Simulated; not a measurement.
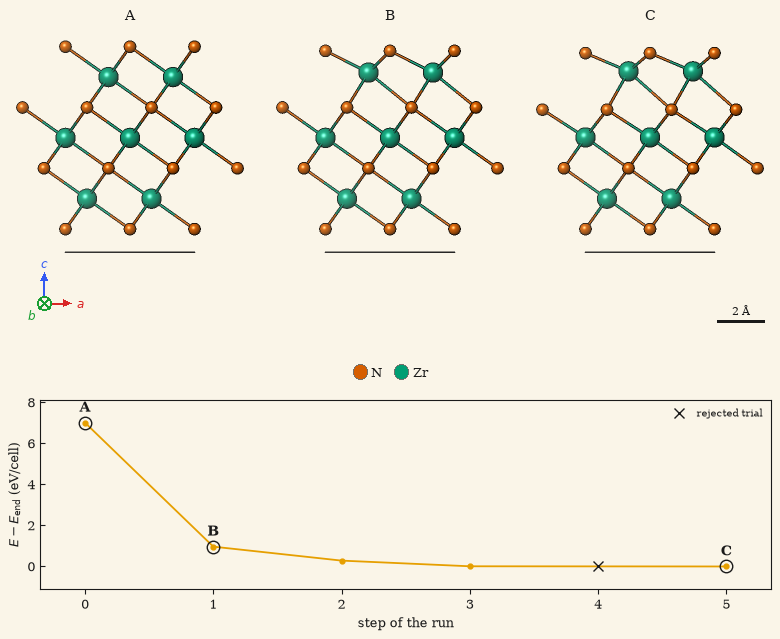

Frames of a constrained relaxation of a slab of composition Zr$_{3}$N$_{4}$ (cut from the Fm-3m phase), marked on the history of the run. Style: ball-and-stick. Shown: the cell of the calculation, outlined in the plane, without the vacuum (origin shifted), along the b axis.

Case: clean slab, lower half held. The slab is the (1 1 1) face of ZrN. 12 atoms are held fixed.

All numbers below come from DFT PBE+D3(BJ), scalar-relativistic, plane waves, PAW.

Input
```yaml
crystal:
  lattice:
    - [6.4475937654, 0.0, 0.0]
    - [-3.2237968827, 5.5837799941, 0.0]
    - [0.0, 0.0, 24.8966573969]
  atoms:
    - { symbol: "N", position: [0.1666666667, 0.3333333333, 0.3414112933] }
    - { symbol: "N", position: [0.1666666667, 0.8333333333, 0.3414112933] }
    - { symbol: "N", position: [0.6666666667, 0.3333333333, 0.3414112933] }
    - { symbol: "N", position: [0.6666666667, 0.8333333333, 0.3414112933] }
    - { symbol: Zr, position: [0.3333333333, 0.1666666667, 0.3942741955] }
    - { symbol: Zr, position: [0.3333333333, 0.6666666667, 0.3942741955] }
    - { symbol: Zr, position: [0.8333333333, 0.1666666667, 0.3942741955] }
    - { symbol: Zr, position: [0.8333333333, 0.6666666667, 0.3942741955] }
    - { symbol: "N", position: [0.5, 0.5, 0.4471370978] }
    - { symbol: "N", position: [0.5, 0.0, 0.4471370978] }
    - { symbol: "N", position: [0.0, 0.5, 0.4471370978] }
    - { symbol: "N", position: [0.0, 0.0, 0.4471370978] }
    - { symbol: Zr, position: [0.6666666667, 0.3333333333, 0.5] }
    - { symbol: Zr, position: [0.6666666667, 0.8333333333, 0.5] }
    - { symbol: Zr, position: [0.1666666667, 0.3333333333, 0.5] }
    - { symbol: Zr, position: [0.1666666667, 0.8333333333, 0.5] }
    - { symbol: "N", position: [0.8333333333, 0.6666666667, 0.5528629022] }
    - { symbol: "N", position: [0.8333333333, 0.1666666667, 0.5528629022] }
    - { symbol: "N", position: [0.3333333333, 0.6666666667, 0.5528629022] }
    - { symbol: "N", position: [0.3333333333, 0.1666666667, 0.5528629022] }
    - { symbol: Zr, position: [0.0, 0.5, 0.6057258045] }
    - { symbol: Zr, position: [0.0, 0.0, 0.6057258045] }
    - { symbol: Zr, position: [0.5, 0.5, 0.6057258045] }
    - { symbol: Zr, position: [0.5, 0.0, 0.6057258045] }
    - { symbol: "N", position: [0.1666666667, 0.8333333333, 0.6585887067] }
    - { symbol: "N", position: [0.1666666667, 0.3333333333, 0.6585887067] }
    - { symbol: "N", position: [0.6666666667, 0.8333333333, 0.6585887067] }
    - { symbol: "N", position: [0.6666666667, 0.3333333333, 0.6585887067] }
basis:
  ecutwfc: 420
kpoints:
  mp_grid: { grid: [6, 6, 1] }
hamiltonian:
  xc: pbe
  dispersion: d3bj
scf:
  occupations: { method: gaussian, width: 0.1 }
output:
  forces: true
  eigenvalues: true
  write_density: true
  write_potential: true
  elf: true
  volumetric_format: npy
relax:
  adjacent_minimum: "off"
  f_tol: 0.03
  max_steps: 70
  constraints: [{ sites: [0, 1, 2, 3, 4, 5, 6, 7, 8, 9, 10, 11] }]
efield:
  axis: 3
  dipole_correction: true
  ramp_width: 0.04
```

Command:
```bash
dft run input.yaml --threads 4 --pin off --max-ram 10240MiB --backend cpu --events-out ev --progress --plain --runs-dir out
```

What happens along the run?

Answer. The largest moves, 0.28 Å, are those of N25, N26, N27 and N28. N28 goes along the normal (−c). Largest moves by element: N 0.28 Å, Zr 0.25 Å. The cell doesn't change. Some distances before and after: Zr21–N25 2.280 → 2.022 Å, N17–Zr21 2.280 → 2.493 Å, Zr13–Zr21 3.224 → 3.413 Å, Zr13–N17 2.280 → 2.216 Å. Bond angles that change, for instance: N18–Zr24–N25 180.0° → 161.3°, N25–Zr24–N27 90.0° → 105.7°, Zr21–N25–Zr22 90.0° → 105.7°. Over 4 accepted moves (5 points after the start) the energy falls by 7.010 eV per cell of the calculation. Largest force component left free by the constraints: 6.4 eV/Å at the start, 0.028 eV/Å at the end. The line search rejected the trial step at point 4 of the run, counted from 0. From step 0 to 1: Zr atoms move most (0.20 Å), energy −6.043 eV per cell of the calculation. From step 1 to 5: N atoms move most (0.10 Å), energy −0.967 eV per cell of the calculation.

| step | E − E(0), meV/atom | largest force component, eV/Å | note |
| --- | --- | --- | --- |
| 0 | 0.00 | 6.4241 |  |
| 1 | -215.83 | 2.2526 |  |
| 2 | -240.16 | 1.2743 |  |
| 3 | -250.03 | 0.1187 |  |
| 4 | -249.96 | 0.2245 | rejected |
| 5 | -250.36 | 0.0282 |  |

A run of the PBE+D3(BJ) relaxation behind this (28 atoms in its input) took 2.8 min on 4 threads of Intel Xeon Platinum 8259CL (Skylake/Cascade Lake), with a peak memory of 2.9 GiB. The host was shared, and the program was a development build.
